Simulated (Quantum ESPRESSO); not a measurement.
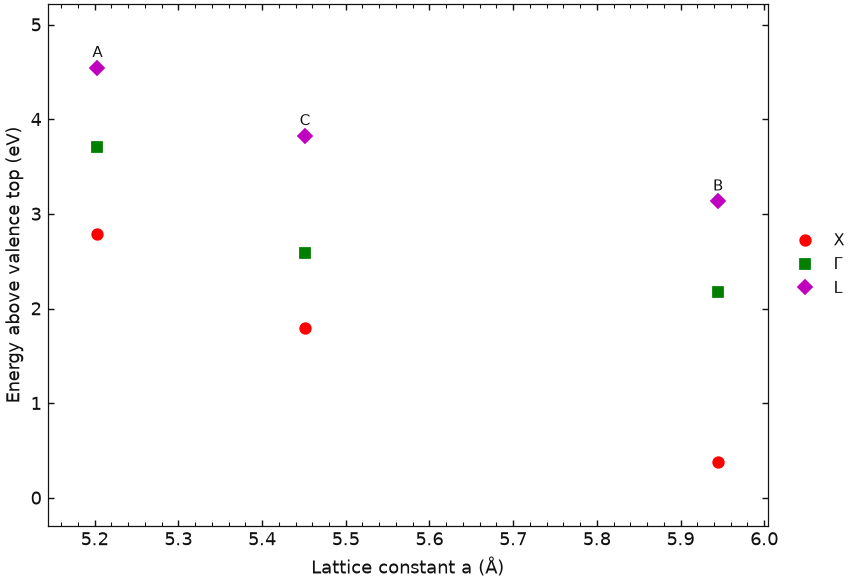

Lowest conduction level at each named k point, counted from the valence-band top at Γ, for three rocksalt crystals against the lattice constant, each in its database cell. All by Quantum ESPRESSO with PBE, without spin-orbit coupling, no moments; potentials: PseudoDojo 0.4 SR PBE stringent; SSSP 1.3 efficiency PBE.

Which letter is which compound? They are MgS, MgSe and MgTe.

A is MgS; B is MgTe; C is MgSe.

How does the value at Γ change from S to Te?

MgS 3.71, MgSe 2.59 and MgTe 2.18 eV: it falls at each step to the heavier element.

With the valence top at Γ, which of these have their lowest conduction level there too?

Not one of them; MgS has it at X, MgSe has it at X and MgTe has it at X.

| compound | a (Å) | k mesh | X (eV) | Γ (eV) | L (eV) |
| --- | --- | --- | --- | --- | --- |
| MgS | 5.203 | 6×6×6 | 2.78 | 3.71 | 4.55 |
| MgSe | 5.451 | 8×8×8 | 1.80 | 2.59 | 3.83 |
| MgTe | 5.945 | 8×8×8 | 0.37 | 2.18 | 3.14 |

LDA, GGA and most meta-GGA functionals understate gaps. Spin-orbit coupling is left out, which matters for Te and Se. The usual form of MgTe is wurtzite or NiAs-type. The cells aren't all at rest for this functional, so they lie at different pressures.

Run times: 3 timed runs behind this (PBE single point; inputs of 2 atoms) took 7.9 to 16 s of wall time each, on 1 to 2 threads or MPI ranks of Arm Neoverse V1 or Arm Neoverse V2. Launch command of the longest: `OMP_NUM_THREADS=1 pw.x -in pw.in > pw.out`. The hosts were shared with other jobs, which can slow a run. The version of Quantum ESPRESSO was 7.5.
